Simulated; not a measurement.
The coordinates of a crystal:

```xyz
4
Lattice="3.1130 0.0000 0.0000 -1.5565 2.6959 0.0000 0.0000 0.0000 4.9810" Properties=species:S:1:pos:R:3 pbc="T T T"
Al    0.0000    1.7973    0.0000
Al    1.5565    0.8986    2.4905
N     0.0000    1.7973    1.8928
N     1.5565    0.8986    4.3833
```

What does this file describe?

Chemical formula AlN. It is primitive hexagonal, space group P6_3mc (No. 186). In terms of structure types, this is wurtzite. With Z = 2, the cell contains 2 Al, 2 N. The coordination shell of Al holds four N in a tetrahedral arrangement at 1.89 Å. N sits among four Al in a tetrahedral arrangement at 1.89 Å. The bonds build a three-dimensional framework.

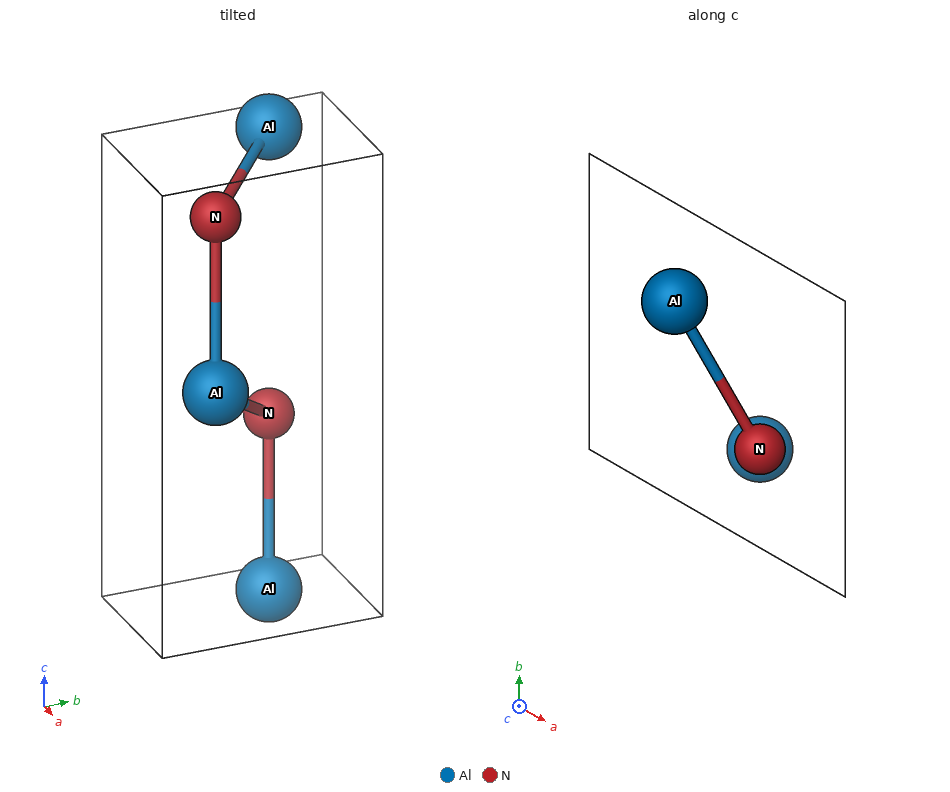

Drawn in the ball-and-stick manner and seen slightly off an axis and along the c axis. Thin lines show the conventional unit cell, with boundary atoms drawn in all their periodic places. Colours: aluminium blue, nitrogen red.

Provenance: a structure as deposited in the Crystallography Open Database. Earlier steps of the study may have refined or changed the cell and positions. The program was used for an electronic-structure calculation on it.

Run time: a run of the PBE single point behind this (4 atoms in its input) took 1.5 s of wall time on one thread of Arm Neoverse V2. Launch command: `dft run input.yaml --threads 1 --pin off --max-ram 2560MiB --backend cpu --events-out ev --progress --plain --runs-dir out`. The host was shared, so the time is rough. The program was a development build.
